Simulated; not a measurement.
**Geometry relaxation, with input and output: Co3Si (part 2 of 2)**

Co3Si (P6₃/mmc, 8 atoms in the cell); DFT PBE, scalar-relativistic, plane waves, PAW, spin-polarised; cutoff 420 eV, 12×12×10 k-mesh, Gaussian smearing of 0.1 eV, collinear spins. The structure derives from a Materials Project entry.

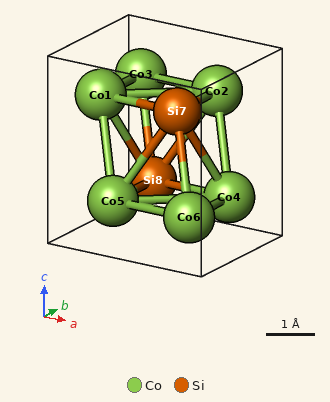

Figure 1. The geometry at step 3 of the log (ball-and-stick view of the cell of the calculation, seen slightly off an axis; atoms are numbered from 1 in the order of the input).

### Output, continued
```
--- Forces (eV/Å), atoms counted from 1 ---
  atom   1  Co     0.00000000     0.00048778    -0.00000000
  atom   2  Co    -0.00042243    -0.00024389     0.00000000
  atom   3  Co     0.00042243    -0.00024389    -0.00000000
  atom   4  Co     0.00000000    -0.00048778     0.00000000
  atom   5  Co     0.00042243     0.00024389    -0.00000000
  atom   6  Co    -0.00042243     0.00024389     0.00000000
  atom   7  Si     0.00000000    -0.00000000    -0.00000000
  atom   8  Si     0.00000000     0.00000000     0.00000000
  max |Σ_I F_I| component: 1.85e-17 eV/Å
--- Stress (GPa, compression-positive) ---
       -0.016287       0.000000      -0.000000
        0.000000      -0.016287       0.000000
       -0.000000       0.000000       0.045090
  P = ⅓ Tr σ = 0.0042 GPa (0.042 kbar)
--- Band table (eV; the first three rows and the last of 228) ---
  k-point 0 ↑: bands = ["-77.5572", "-77.5190", "-77.5190", "-77.5152", "-77.4985", "-77.4985", "-41.0111", "-40.9554", "-40.9248", "-40.9248", "-40.8993", "-40.8168", "-40.8168", "-40.8154", "-40.8154", "-40.8104", "-40.8104", "-40.7750", "-40.7316", "-40.6959", "-40.6959", "-40.6736", "-40.6736", "-40.6437", "6.0213", "9.7163", "12.8507", "13.1407", "13.1407", "13.1769", "13.1769", "13.4367", "13.4870", "13.9880", "13.9880", "14.3030", "14.3030", "14.6168", "15.3698", "15.4325", "15.6092", "15.6092", "15.6336", "15.7807", "15.7807", "16.5971", "16.5971", "16.7116", "16.7116", "16.9022", "16.9022", "16.9236", "16.9236", "17.2599", "17.7399", "17.8123", "17.9120", "18.2293", "18.4428", "18.4428", "19.4153", "19.4153", "21.0856", "22.2933", "24.4006", "24.4006", "25.5597", "25.5597", "25.6790", "26.6941", "26.6941"]
  k-point 1 ↑: bands = ["-77.5562", "-77.5185", "-77.5185", "-77.5163", "-77.4990", "-77.4990", "-41.0076", "-40.9553", "-40.9273", "-40.9273", "-40.8985", "-40.8367", "-40.8367", "-40.8111", "-40.8111", "-40.7924", "-40.7924", "-40.7795", "-40.7295", "-40.6956", "-40.6956", "-40.6737", "-40.6737", "-40.6459", "6.1121", "9.6692", "12.8642", "13.1850", "13.1850", "13.1990", "13.1990", "13.2779", "13.4255", "14.0267", "14.0267", "14.3002", "14.3002", "14.5913", "15.4702", "15.4790", "15.6086", "15.6902", "15.6902", "15.7474", "15.7474", "16.5866", "16.5866", "16.6408", "16.6408", "16.8987", "16.8987", "16.9536", "16.9536", "17.1753", "17.6864", "17.7960", "17.9089", "18.2060", "18.3579", "18.3579", "19.3491", "19.3491", "21.5563", "21.9553", "24.1746", "24.1746", "25.0831", "25.0831", "26.0927", "26.2574", "26.8720"]
  k-point 2 ↑: bands = ["-77.5533", "-77.5192", "-77.5170", "-77.5170", "-77.5004", "-77.5004", "-40.9977", "-40.9552", "-40.9321", "-40.9321", "-40.8958", "-40.8616", "-40.8616", "-40.7973", "-40.7973", "-40.7926", "-40.7768", "-40.7768", "-40.7232", "-40.6949", "-40.6949", "-40.6742", "-40.6742", "-40.6521", "6.3799", "9.5084", "12.6882", "12.9278", "13.2133", "13.2133", "13.3463", "13.3463", "13.4908", "14.1372", "14.1372", "14.3119", "14.3119", "14.5923", "15.1982", "15.6160", "15.6588", "15.6588", "15.9135", "15.9135", "16.0915", "16.5098", "16.5098", "16.5411", "16.5411", "16.9118", "16.9118", "16.9300", "16.9582", "16.9582", "17.4902", "17.7965", "17.8999", "18.1281", "18.1281", "18.1373", "19.1420", "19.1420", "21.3900", "22.6214", "23.7054", "23.7054", "24.2794", "24.2794", "25.0579", "27.3614", "27.3614"]
  k-point 113 ↓: bands = ["-76.2831", "-76.2831", "-76.2792", "-76.2792", "-76.2669", "-76.2669", "-39.7041", "-39.7041", "-39.6890", "-39.6890", "-39.6673", "-39.6673", "-39.6014", "-39.6014", "-39.5944", "-39.5944", "-39.5522", "-39.5522", "-39.5364", "-39.5364", "-39.5106", "-39.5106", "-39.4928", "-39.4928", "8.9911", "8.9911", "11.2133", "11.2133", "12.4590", "12.4590", "14.5609", "14.5609", "14.5944", "14.5944", "15.5250", "15.5250", "15.6183", "15.6183", "15.8574", "15.8574", "16.4626", "16.4626", "16.6644", "16.6644", "16.7870", "16.7870", "17.2282", "17.2282", "17.4521", "17.4521", "17.9047", "17.9047", "18.0221", "18.0221", "18.3531", "18.3531", "18.6537", "18.6537", "18.7216", "18.7216", "21.1717", "21.1717", "22.9389", "22.9389", "23.5574", "23.5574", "27.0090", "27.0090", "27.3499", "27.3499", "29.2513"]
--- Relaxed structure (3 steps of the walk, 3 accepted, 1 SCFs on fresh bases) ---
  F+E_penalty+E_count = -32030.61397004 eV   max|allowed force component| = 4.878e-4 eV/Å   (the final SCF, on the basis selected at the relaxed cell)
  cell:  # Å, volume = 85.5680 Å³
    - [4.980922770588252, 7.260237181829679e-35, -3.0849984907474064e-19]
    - [-2.490461385294126, 4.313605653617796, 1.5424992453737e-19]
    - [-2.462802528322733e-19, -2.7893061610829386e-34, 3.9825492486497476]
  atoms:
    - { symbol: Co, position: [0.16825924318045182, 0.33651848636090365, 0.7499999999999998] }
    - { symbol: Co, position: [0.6634815136390964, 0.8317407568195482, 0.7499999999999998] }
    - { symbol: Co, position: [0.16825924318045168, 0.8317407568195482, 0.7499999999999998] }
    - { symbol: Co, position: [0.8317407568195483, 0.6634815136390965, 0.24999999999999997] }
    - { symbol: Co, position: [0.33651848636090365, 0.16825924318045182, 0.24999999999999997] }
    - { symbol: Co, position: [0.8317407568195485, 0.16825924318045182, 0.24999999999999997] }
    - { symbol: Si, position: [0.6666666666666666, 0.33333333333333337, 0.7499999999999998] }
    - { symbol: Si, position: [0.33333333333333337, 0.6666666666666666, 0.24999999999999997] }
--- Löwdin populations: 8 sites ---
  site symbol       q [e]    m [muB]
     0     Co     16.6390     1.0388
     1     Co     16.6390     1.0388
     2     Co     16.6390     1.0388
     3     Co     16.6390     1.0388
     4     Co     16.6390     1.0388
     5     Co     16.6390     1.0388
     6     Si      4.4518    -0.1274
     7     Si      4.4518    -0.1274
  spilling = 0.011474 (of n_electrons = 110.000000)
```

### File populations.tsv
```
# site	symbol	l	j	q_up	q_dn
# orbitals = lowdin
# n_electrons = 110.000000
# spilling = 0.011474
0	Co	0_3S	-	0.989768	0.990090
0	Co	0_4S	-	0.353235	0.357941
0	Co	1_3P	-	2.997824	2.997899
0	Co	2_3D	-	4.498104	3.454187
1	Co	0_3S	-	0.989768	0.990090
1	Co	0_4S	-	0.353235	0.357941
1	Co	1_3P	-	2.997824	2.997899
1	Co	2_3D	-	4.498104	3.454187
2	Co	0_3S	-	0.989768	0.990090
2	Co	0_4S	-	0.353235	0.357941
2	Co	1_3P	-	2.997824	2.997899
2	Co	2_3D	-	4.498104	3.454187
3	Co	0_3S	-	0.989768	0.990090
3	Co	0_4S	-	0.353235	0.357941
3	Co	1_3P	-	2.997824	2.997899
3	Co	2_3D	-	4.498104	3.454187
4	Co	0_3S	-	0.989768	0.990090
4	Co	0_4S	-	0.353235	0.357941
4	Co	1_3P	-	2.997824	2.997899
4	Co	2_3D	-	4.498104	3.454187
5	Co	0_3S	-	0.989768	0.990090
5	Co	0_4S	-	0.353235	0.357941
5	Co	1_3P	-	2.997824	2.997899
5	Co	2_3D	-	4.498104	3.454187
6	Si	0_3S	-	0.680918	0.687029
6	Si	1_3P	-	1.481270	1.602566
7	Si	0_3S	-	0.680918	0.687029
7	Si	1_3P	-	1.481270	1.602566
```

### Trajectory as extended XYZ (Å, eV, eV/Å), 4 frames, from step=1 to step=4
```
8
Lattice="4.9765 0.0000 0.0000 -2.4882 4.3098 0.0000 0.0000 0.0000 3.9728" Properties=species:S:1:pos:R:3:forces:R:3 step=1 energy=-32030.60999 pressure_GPa=0.83
Co    0.0000    1.4435    2.9796    0.0000   0.1433   0.0000
Co    1.2381    3.5880    2.9796   -0.1241  -0.0717   0.0000
Co   -1.2381    3.5880    2.9796    0.1241  -0.0717   0.0000
Co    2.4882    2.8662    0.9932    0.0000  -0.1433   0.0000
Co    1.2501    0.7218    0.9932    0.1241   0.0717   0.0000
Co    3.7263    0.7218    0.9932   -0.1241   0.0717   0.0000
Si    2.4882    1.4366    2.9796    0.0000   0.0000   0.0000
Si    0.0000    2.8732    0.9932    0.0000   0.0000   0.0000
8
Lattice="4.9789 0.0000 0.0000 -2.4894 4.3119 0.0000 0.0000 0.0000 3.9768" Properties=species:S:1:pos:R:3:forces:R:3 step=2 energy=-32030.61253 pressure_GPa=0.43
Co    0.0000    1.4471    2.9826    0.0000   0.0832   0.0000
Co    1.2362    3.5883    2.9826   -0.0721  -0.0416   0.0000
Co   -1.2362    3.5883    2.9826    0.0721  -0.0416   0.0000
Co    2.4894    2.8648    0.9942    0.0000  -0.0832   0.0000
Co    1.2532    0.7235    0.9942    0.0721   0.0416   0.0000
Co    3.7257    0.7235    0.9942   -0.0721   0.0416   0.0000
Si    2.4894    1.4373    2.9826    0.0000   0.0000   0.0000
Si    0.0000    2.8746    0.9942    0.0000   0.0000   0.0000
8
Lattice="4.9809 0.0000 0.0000 -2.4905 4.3136 0.0000 0.0000 0.0000 3.9825" Properties=species:S:1:pos:R:3:forces:R:3 step=3 energy=-32030.61368 pressure_GPa=-0.00
Co    0.0000    1.4516    2.9869    0.0000   0.0005   0.0000
Co    1.2333    3.5878    2.9869   -0.0004  -0.0002   0.0000
Co   -1.2333    3.5878    2.9869    0.0004  -0.0002   0.0000
Co    2.4905    2.8620    0.9956    0.0000  -0.0005   0.0000
Co    1.2571    0.7258    0.9956    0.0004   0.0002   0.0000
Co    3.7238    0.7258    0.9956   -0.0004   0.0002   0.0000
Si    2.4905    1.4379    2.9869    0.0000   0.0000   0.0000
Si    0.0000    2.8757    0.9956    0.0000   0.0000   0.0000
8
Lattice="4.9809 0.0000 0.0000 -2.4905 4.3136 0.0000 0.0000 0.0000 3.9825" Properties=species:S:1:pos:R:3:forces:R:3 step=4 energy=-32030.61397 pressure_GPa=0.00
Co    0.0000    1.4516    2.9869    0.0000   0.0005   0.0000
Co    1.2333    3.5878    2.9869   -0.0004  -0.0002   0.0000
Co   -1.2333    3.5878    2.9869    0.0004  -0.0002   0.0000
Co    2.4905    2.8620    0.9956    0.0000  -0.0005   0.0000
Co    1.2571    0.7258    0.9956    0.0004   0.0002   0.0000
Co    3.7238    0.7258    0.9956   -0.0004   0.0002   0.0000
Si    2.4905    1.4379    2.9869    0.0000   0.0000   0.0000
Si    0.0000    2.8757    0.9956    0.0000   0.0000   0.0000
```

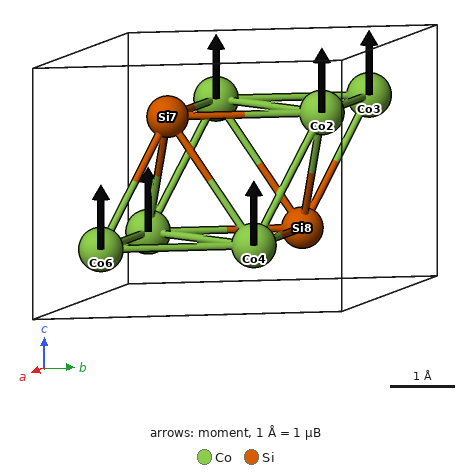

Figure 2. Magnetic moments of the sites as black arrows (ball-and-stick view of the cell of the calculation, seen slightly off an axis; atoms are numbered from 1 in the order of the input); small moments hardly show. The run is collinear, so the axis drawn is arbitrary. Site moments: all 6 Co atoms (1.03 μB); Si7, Si8 (−0.07 μB). They are counted near the atoms and needn't add up to the moment of the cell.

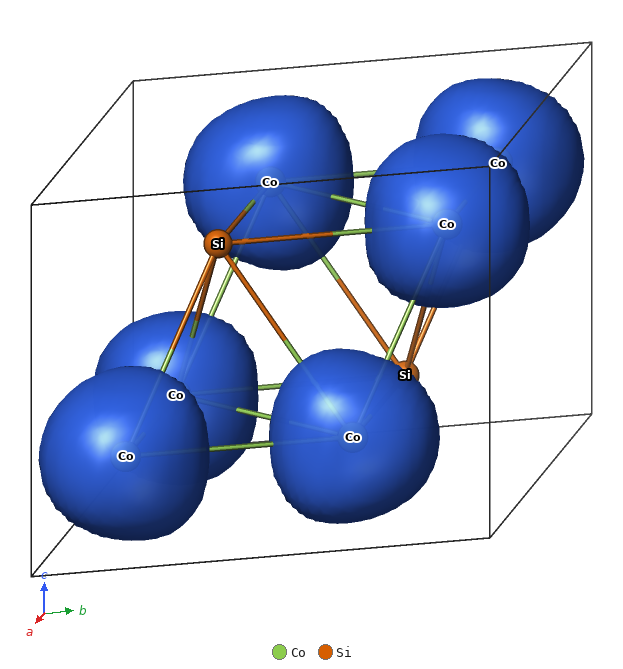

Figure 3. Isosurface of the magnetisation density (up minus down) at +0.04 e/Å³ (blue), seen slightly off an axis. Sticks mark near contacts. The outline is the cell set on symmetry axes. The cell of the calculation (8 atoms) carries 5.8 μB net. In a PAW calculation such maps are meaningful between the atoms, not at the nuclei.

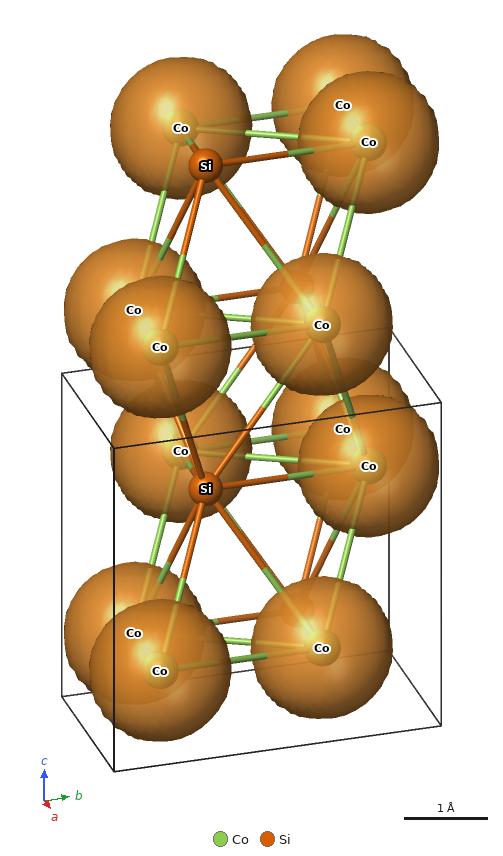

Figure 4. Isosurface of the valence pseudo-density at 0.8 e/Å³ (orange), seen at an oblique angle. Sticks mark near contacts. The outline is the cell set on symmetry axes. At this value the density breaks into separate islands; it holds about 75 % of the electrons treated as valence (semicore included). It is pinched off along the Co–Si (2.45 Å), Co–Co (2.46 Å), Co–Si (2.49 Å) and Co–Co (2.51 Å) contacts. On the grid the lowest density along these lines, outside the cores, is 0.38 e/Å³ (Co–Si, 2.45 Å), 0.36 e/Å³ (Co–Co, 2.46 Å), 0.36 e/Å³ (Co–Si, 2.49 Å) and 0.32 e/Å³ (Co–Co, 2.51 Å).

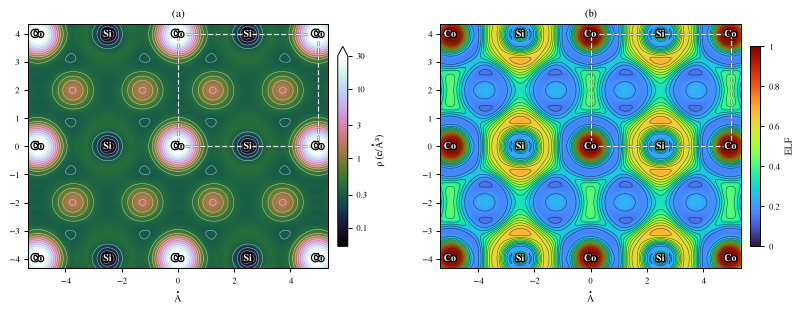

Figure 5. (a) valence charge density (pseudo); (b) electron localisation function on the (010) plane of the conventional cell. The section cuts through Co and Si sites. Co–Si (2.49 Å): ρ is about 0.36 e/Å³ halfway; the ELF is about 0.40 at the midpoint. Away from the nuclei the density in this plane falls to 0.28 e/Å³ at its lowest. The strong features right at Co lie inside the PAW spheres (semicore, d or f shells) and say nothing about bonding.

The run was set up as follows.

### The input
```yaml
crystal:
  lattice:
    - [4.976470242, 0.0, 0.0]
    - [-2.488235121, 4.3097496507, 0.0]
    - [0.0, 0.0, 3.972794]
  atoms:
    - { symbol: Co, position: [0.167472, 0.334944, 0.75], spin: 1.14 }
    - { symbol: Co, position: [0.665056, 0.832528, 0.75], spin: 1.14 }
    - { symbol: Co, position: [0.167472, 0.832528, 0.75], spin: 1.14 }
    - { symbol: Co, position: [0.832528, 0.665056, 0.25], spin: 1.14 }
    - { symbol: Co, position: [0.334944, 0.167472, 0.25], spin: 1.14 }
    - { symbol: Co, position: [0.832528, 0.167472, 0.25], spin: 1.14 }
    - { symbol: Si, position: [0.66666667, 0.33333333, 0.75] }
    - { symbol: Si, position: [0.33333333, 0.66666667, 0.25] }
basis:
  ecutwfc: 420
kpoints:
  mp_grid: { grid: [12, 12, 10] }
hamiltonian:
  xc: pbe
scf:
  occupations: { method: gaussian, width: 0.1 }
output:
  forces: true
  stress: true
  eigenvalues: true
  populations: true
  write_density: true
  write_potential: true
  elf: true
  volumetric_format: npy
magnetization:
  spin_polarized: true
relax:
  adjacent_minimum: "off"
  f_tol: 0.005
  max_steps: 80
  cell: { stress_tol: 0.05 }
```

Run as:
```bash
dft run input.yaml --threads 2 --pin off --max-ram 5120MiB --backend cpu --events-out ev --progress --plain --runs-dir out
```

### Summary

| quantity | value |
| --- | --- |
| outcome | converged |
| space group (tolerance 0.01 Å) | P6₃/mmc (194) |
| electrons treated | 110 |
| free energy | −32030.6140 eV |
| Fermi energy | 17.983 eV |
| gap on the k-point mesh | none (metallic) |
| net moment of the cell | 5.83 μB |
| integrated absolute moment | 6.65 μB |
| pressure | 0.00 GPa |
| final volume | 85.57 Å³ |
| largest force (length of the vector) at the end | under 0.001 eV/Å |
| final cell | a = 4.981 Å, b = 4.981 Å, c = 3.983 Å, α = 90.00°, β = 90.00°, γ = 120.00° |
| hardware | 2 threads of Intel Xeon @ 2.50GHz (Skylake/Cascade Lake), 189 GiB of memory available, shared host |
| wall time | 9.7 min (CPU time 17 min) |
| peak memory | 1.2 GiB |
